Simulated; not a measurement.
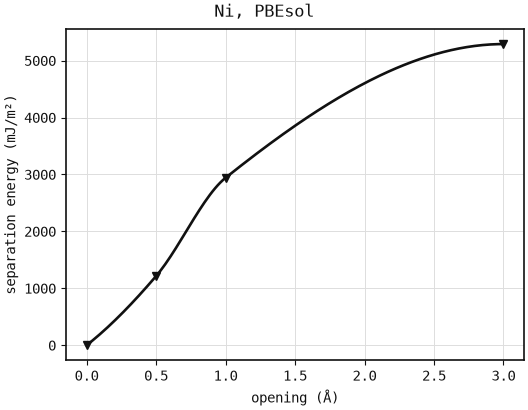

The plot gives the computed separation energy against opening for Ni, space group Fm-3m (No. 225).

Structure:
```xyz
6
Lattice="-1.7316 -1.7316 0.0000 1.7316 -1.7316 0.0000 0.0000 0.0000 10.3895" Properties=species:S:1:pos:R:3 pbc="T T T"
Ni    0.0000    0.0000    9.5235
Ni    0.0000   -1.7316    0.8656
Ni    0.0000    0.0000    2.5972
Ni    0.0000   -1.7316    4.3288
Ni    0.0000    0.0000    6.0603
Ni    0.0000   -1.7316    7.7919
```

Calculation: rigid opening of a crystal across a plane by lengthening cell vector c along the normal, one cut a cell, unrelaxed, by plane-wave density functional theory with PAW datasets, free energies less that of the undisturbed cell; scalar-relativistic. Level: PBEsol, collinear spin.

wave cutoff 420 eV; k mesh 24×24×6; occupations Gaussian; smearing width 0.15 eV; k shift (0, 0, 0) (mesh steps); start relaxed; height of the cut 0 (fraction of cell vector c).

From this curve and the settings, what does the calculation give for the traction and total moment at the same points?

The traction goes from −0.04 GPa at opening 0.0 Å to 1.86 GPa at 3.0 Å, not monotonically, with a high of 36.18 GPa at 0.5 Å. The total moment rises from 3.736 μB/cell at opening 0.0 Å to 3.969 μB/cell at 3.0 Å.

| opening (Å) | traction (GPa) | total moment (μB/cell) |
| --- | --- | --- |
| 0.0 | −0.04 | 3.736 |
| 0.5 | 36.18 | 3.808 |
| 1.0 | 30.13 | 3.888 |
| 3.0 | 1.86 | 3.969 |

Keep in mind: state may not be the lowest.

Timing: 4 of the runs behind this (PBEsol single point; inputs of 6 atoms) needed 2.6 to 5.1 min of wall time each, on 2 threads of Arm Neoverse V1. Launch command: `dft run input.yaml --threads 2 --pin off --max-ram 5120MiB --backend cpu --events-out ev --progress --plain --runs-dir out`. The hosts were shared, so the times are rough. The program was a development build.
